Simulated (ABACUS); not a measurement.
# Electronic-structure run of SnO (part 2 of 2)

SnO (4 atoms in the cell); Kohn-Sham DFT of a periodic cell, r2SCAN, SG15 ONCV 1.2 PBE, no spin polarisation (ABACUS 3.10.1); cutoff 1319.75 eV, fermi-dirac of 0.05 eV. The structure derives from a Materials Project entry. It belongs to a series of runs on one base structure; here: bands on the converged density.

Geometry of the input (Å; fractional positions):
```
3.8137  0.0000  0.0000
0.0000  3.8137  0.0000
0.0000  0.0000  4.8869
Sn 0.5000  0.0000  0.7646
Sn 0.0000  0.5000  0.2354
O  0.0000  0.0000  0.0000
O  0.5000  0.5000  0.0000
```

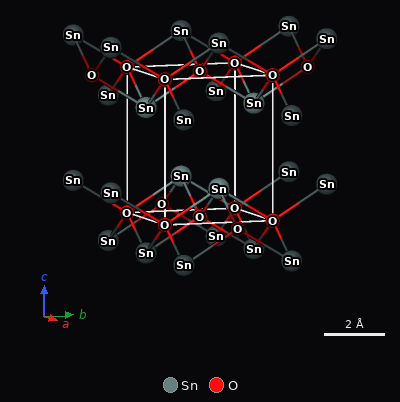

**Figure 1.** The structure as given in the input (ball-and-stick view of the cell of the calculation, seen slightly off an axis; neighbours outside the cell are drawn fainter). An atom can appear more than once, as a periodic image.

**The program's output, continued**
```
 k(5/93) Iter steps (avg)=18 threshold=1e-07
 k(6/93) Iter steps (avg)=16 threshold=1e-07
 k(7/93) Iter steps (avg)=16 threshold=1e-07
 k(8/93) Iter steps (avg)=18 threshold=1e-07
 k(9/93) Iter steps (avg)=20 threshold=1e-07
 k(10/93) Iter steps (avg)=19 threshold=1e-07
 k(11/93) Iter steps (avg)=17 threshold=1e-07
 k(12/93) Iter steps (avg)=17 threshold=1e-07
 k(13/93) Iter steps (avg)=18 threshold=1e-07
 k(14/93) Iter steps (avg)=19 threshold=1e-07
 k(15/93) Iter steps (avg)=20 threshold=1e-07
 k(16/93) Iter steps (avg)=17 threshold=1e-07
 k(17/93) Iter steps (avg)=15 threshold=1e-07
 k(18/93) Iter steps (avg)=14 threshold=1e-07
 k(19/93) Iter steps (avg)=14 threshold=1e-07
 k(20/93) Iter steps (avg)=13 threshold=1e-07
 k(21/93) Iter steps (avg)=13 threshold=1e-07
 k(22/93) Iter steps (avg)=13 threshold=1e-07
 k(23/93) Iter steps (avg)=15 threshold=1e-07
 k(24/93) Iter steps (avg)=15 threshold=1e-07
[... levels at 24 k points of this process ...]

 Density error is 0.00000000000
                          Error Threshold = 1.00000000000e-07
----------------------------------------------------------
     Energy           Rydberg                 eV
----------------------------------------------------------
 E_KohnSham     -303.7942604065      -4133.3329612242
 E_KS(sigma->0) -303.7942474088      -4133.3327843813
 E_Harris       -303.7942604065      -4133.3329612242
 E_band         -10.8389252785       -147.4711439840
 E_one_elec     -102.0226535859      -1388.0894138482
 E_Hartree      74.5608325209        1014.4521699080
 E_xc           -42.2128829477       -574.3357370959
 E_Ewald        -234.1195303984      -3185.3596265022
 E_entropy(-TS) -0.0000259954        -0.0003536859
 E_descf        0.0000000000         0.0000000000
 E_exx          0.0000000000         0.0000000000
 E_Fermi        0.8166007023         11.1104225426
----------------------------------------------------------

 charge density convergence is achieved
 final etot is -4133.3329612 eV
 EFERMI = 11.110422543 eV

 STATE ENERGY(eV) AND OCCUPATIONS    NSPIN == 1
 1/24 kpoint (Cartesian) = 0.0000 0.0000 0.0000 (7733 pws)
       1       -11.1658      0.0215054
       2       -10.5824      0.0215054
       3       -10.4174      0.0215054
       4       -10.4174      0.0215054
       5       -10.4148      0.0215054
       6       -10.3661      0.0215054
       7       -10.3643      0.0215054
       8       -10.3068      0.0215054
       9       -10.2750      0.0215054
      10       -10.2750      0.0215054
      11       -10.1727      0.0215054
      12       -7.55554      0.0215054
      13        3.03154      0.0215054
      14        4.01807      0.0215054
      15        4.62114      0.0215054
      16        4.62114      0.0215054
      17        7.45364      0.0215054
      18        7.72790      0.0215054
      19        7.72790      0.0215054
      20        10.8324      0.0214230
      21        13.1942    1.71184e-20
      22        15.5734    3.69608e-41
      23        16.0336    3.72214e-45
      24        16.0336    3.72214e-45
      25        16.9510    3.99962e-53
      26        16.9510    3.99962e-53
      27        18.2272    3.28655e-64
      28        19.0980    8.97478e-72
      29        22.0824        0.00000
      30        24.5829        0.00000

 2/24 kpoint (Cartesian) = 0.0000 0.013111 0.0000 (7749 pws)
       1       -11.1650      0.0215054
       2       -10.6075      0.0215054
       3       -10.4169      0.0215054
       4       -10.4168      0.0215054
       5       -10.4138      0.0215054
       6       -10.3664      0.0215054
       7       -10.3633      0.0215054
       8       -10.3074      0.0215054
       9       -10.2771      0.0215054
      10       -10.2756      0.0215054
      11       -10.1331      0.0215054
      12       -7.56664      0.0215054
      13        3.02016      0.0215054
      14        4.02283      0.0215054
      15        4.63355      0.0215054
      16        4.63788      0.0215054
      17        7.40731      0.0215054
      18        7.70544      0.0215054
      19        7.70669      0.0215054
      20        10.8325      0.0214229
      21        13.2758    3.34232e-21
      22        15.4396    5.36583e-40
      23        16.0100    5.96225e-45
      24        16.0493    2.71887e-45
      25        16.8747    1.83824e-52
      26        16.9649    3.02706e-53
      27        18.3110    6.15082e-65
      28        19.2828    2.22876e-73
      29        22.2016        0.00000
      30        24.5035        0.00000

 3/24 kpoint (Cartesian) = 0.0000 0.026221 0.0000 (7727 pws)
       1       -11.1627      0.0215054
       2       -10.6661      0.0215054
       3       -10.4151      0.0215054
       4       -10.4148      0.0215054
       5       -10.4095      0.0215054
       6       -10.3672      0.0215054
       7       -10.3602      0.0215054
       8       -10.3089      0.0215054
       9       -10.2793      0.0215054
      10       -10.2774      0.0215054
      11       -10.0365      0.0215054
      12       -7.60009      0.0215054
      13        2.98879      0.0215054
      14        4.03361      0.0215054
      15        4.67144      0.0215054
      16        4.68783      0.0215054
      17        7.28038      0.0215054
      18        7.63897      0.0215054
      19        7.64794      0.0215054
      20        10.8202      0.0214408
      21        13.5054    3.38838e-23
      22        15.0654    9.54266e-37
      23        16.0619    2.11083e-45
      24        16.0960    1.06723e-45
      25        16.6743    1.01162e-50
      26        17.0054    1.34825e-53
      27        18.4394    4.71874e-66
      28        19.8134    5.49007e-78
      29        22.5186        0.00000
      30        24.2813        0.00000

 4/24 kpoint (Cartesian) = 0.0000 0.039332 0.0000 (7753 pws)
       1       -11.1591      0.0215054
       2       -10.7349      0.0215054
       3       -10.4122      0.0215054
       4       -10.4116      0.0215054
       5       -10.4022      0.0215054
       6       -10.3685      0.0215054
       7       -10.3550      0.0215054
       8       -10.3114      0.0215054
       9       -10.2807      0.0215054
      10       -10.2802      0.0215054
      11       -9.90805      0.0215054
      12       -7.65624      0.0215054
      13        2.94526      0.0215054
      14        4.03987      0.0215054
      15        4.73625      0.0215054
      16        4.77011      0.0215054
      17        7.10739      0.0215054
      18        7.53106      0.0215054
      19        7.56021      0.0215054
      20        10.7611      0.0214855
      21        13.8426    3.99559e-26
      22        14.6349    5.23684e-33
      23        16.1727    2.30164e-46
      24        16.2104    1.08337e-46
      25        16.4133    1.87352e-48
      26        17.0681    3.84574e-54
      27        18.5508    5.08306e-67
      28        20.5519    2.11400e-84
      29        22.9202        0.00000
      30        23.9620        0.00000

 5/24 kpoint (Cartesian) = 0.0000 0.052443 0.0000 (7765 pws)
       1       -11.1541      0.0215054
       2       -10.8030      0.0215054
       3       -10.4082      0.0215054
       4       -10.4075      0.0215054
       5       -10.3935      0.0215054
       6       -10.3702      0.0215054
       7       -10.3480      0.0215054
       8       -10.3143      0.0215054
       9       -10.2841      0.0215054
      10       -10.2816      0.0215054
      11       -9.75853      0.0215054
      12       -7.73541      0.0215054
      13        2.90099      0.0215054
      14        4.02500      0.0215054
      15        4.82915      0.0215054
      16        4.88329      0.0215054
      17        6.93171      0.0215054
      18        7.38580      0.0215054
      19        7.45453      0.0215054
      20        10.6113      0.0215044
      21        14.2292    1.75060e-29
      22        14.2866    5.55742e-30
      23        16.1619    2.85507e-46
      24        16.2774    2.83873e-47
      25        16.4257    1.46138e-48
      26        17.1456    8.16687e-55
      27        18.6676    4.91932e-68
      28        21.3621        0.00000
      29        23.1704        0.00000
      30        23.6058        0.00000

 6/24 kpoint (Cartesian) = 0.0000 0.065553 0.0000 (7757 pws)
       1       -11.1476      0.0215054
       2       -10.8661      0.0215054
       3       -10.4032      0.0215054
       4       -10.4026      0.0215054
       5       -10.3848      0.0215054
       6       -10.3720      0.0215054
       7       -10.3394      0.0215054
       8       -10.3174      0.0215054
       9       -10.2889      0.0215054
      10       -10.2822      0.0215054
      11       -9.59295      0.0215054
      12       -7.83759      0.0215054
      13        2.86873      0.0215054
      14        3.97078      0.0215054
      15        4.95022      0.0215054
      16        5.02537      0.0215054
      17        6.78335      0.0215054
      18        7.20842      0.0215054
      19        7.35323      0.0215054
      20        10.3442      0.0215054
      21        14.0751    3.81812e-28
      22        14.5774    1.65349e-32
      23        16.0054    6.53189e-45
      24        16.4068    2.13217e-48
      25        16.6850    8.17731e-51
      26        17.2265    1.61772e-55
      27        18.8041    3.20894e-69
      28        22.1556        0.00000
      29        22.9235        0.00000
      30        23.2675        0.00000

[... levels at 18 further k points ...]

 --------------------------------------------
 !FINAL_ETOT_IS -4133.332961224223 eV
 --------------------------------------------

 Output bands in file: OUT.SnO/BANDS_1.dat
```

**Standard output**
```
ABACUS
v3.10.1

               Atomic-orbital Based Ab-initio Computation at UStc

 dft_functional readin is: MGGA_X_R2SCAN+MGGA_C_R2SCAN
 dft_functional in pseudopot file is: PBE
 Please make sure this is what you need
 dft_functional readin is: MGGA_X_R2SCAN+MGGA_C_R2SCAN
 dft_functional in pseudopot file is: PBE
 Please make sure this is what you need

%%%%%%%%%%%%%%%%%%%%%%%%%%%%%%%%%%%%%%%%%%%%%%%%%%%%%%%%%%%%%%%%%%%%%%%%%%%%%%%%%%%%%%%%%%%%%%%%%%%%%%%%%
 Warning: the number of valence electrons in pseudopotential > 4 for Sn: [Kr] 4d10 5s2 5p2
 Pseudopotentials with additional electrons can yield (more) accurate outcomes, but may be less efficient.
 If you're confident that your chosen pseudopotential is appropriate, you can safely ignore this warning.
%%%%%%%%%%%%%%%%%%%%%%%%%%%%%%%%%%%%%%%%%%%%%%%%%%%%%%%%%%%%%%%%%%%%%%%%%%%%%%%%%%%%%%%%%%%%%%%%%%%%%%%%%

 UNIFORM GRID DIM        : 45 * 45 * 60
 UNIFORM GRID DIM(BIG)   : 45 * 45 * 60
func,idMGGA_X_R2SCAN 497
func,idMGGA_C_R2SCAN 498
 ---------------------------------------------------------
 ---------------------------------------------------------
 SPIN    KPOINTS         PROCESSORS  THREADS
 1       93              4           4
 ---------------------------------------------------------
 Use plane wave basis
 ---------------------------------------------------------
 ELEMENT NATOM       XC
 Sn      2
 O       2
 ---------------------------------------------------------
 Initial plane wave basis and FFT box
 ---------------------------------------------------------
 -------------------------------------------
 NONSELF-CONSISTENT :
 -------------------------------------------
 START CHARGE      : file
 ITER       ETOT/eV          EDIFF/eV         DRHO         DKIN
 DA1     -4.13333296e+03   0.00000000e+00   0.0000e+00   0.0000e+00
```
